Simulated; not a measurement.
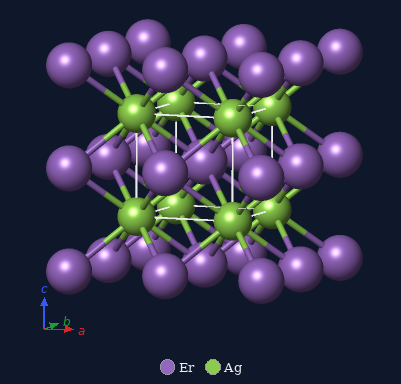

Structure drawing (ball-and-stick), viewed from a general direction. The conventional unit cell is drawn as a box. Atoms of adjacent cells appear where they bond to atoms in the box.

The cell is given by a = 3.203 Å, b = 3.203 Å, c = 3.203 Å, α = 90.00°, β = 90.00°, γ = 90.00°.

The composition is ErAg.

Question: Name the space group.

Answer: Pm-3m (No. 221), with Er on 1b and Ag on 1a.

Question: To which structure type does it belong?

Answer: Caesium chloride (CsCl, B2) type.

Question: What are the neighbours of Ag?

Answer: Each Ag has eight Er in a cubic arrangement at about 2.8 Å.

Question: What is Er bonded to?

Answer: Each Er has eight Ag in a cubic arrangement at about 2.8 Å.

Question: How do the bonded atoms link up through the crystal?

Answer: The bonds build a three-dimensional framework.

Origin of the cell: a structure as deposited in the Crystallography Open Database. The cell was then strained or its atoms displaced on purpose. The program was used for an electronic-structure calculation on it.

At this level of theory the cell isn't at rest (compressed, at 49 GPa), so its distances can differ from those at equilibrium, the more so the softer the solid.

Timing: the run behind this (2 atoms in its input) took 1.7 s of wall time on one thread of Arm Neoverse V2, with a peak memory of 0.31 GiB. Launch command: `dft run input.yaml --threads 1 --pin off --max-ram 3072MiB --backend cpu --events-out ev --progress --plain --runs-dir out`. The host was shared, and the program was a development build.
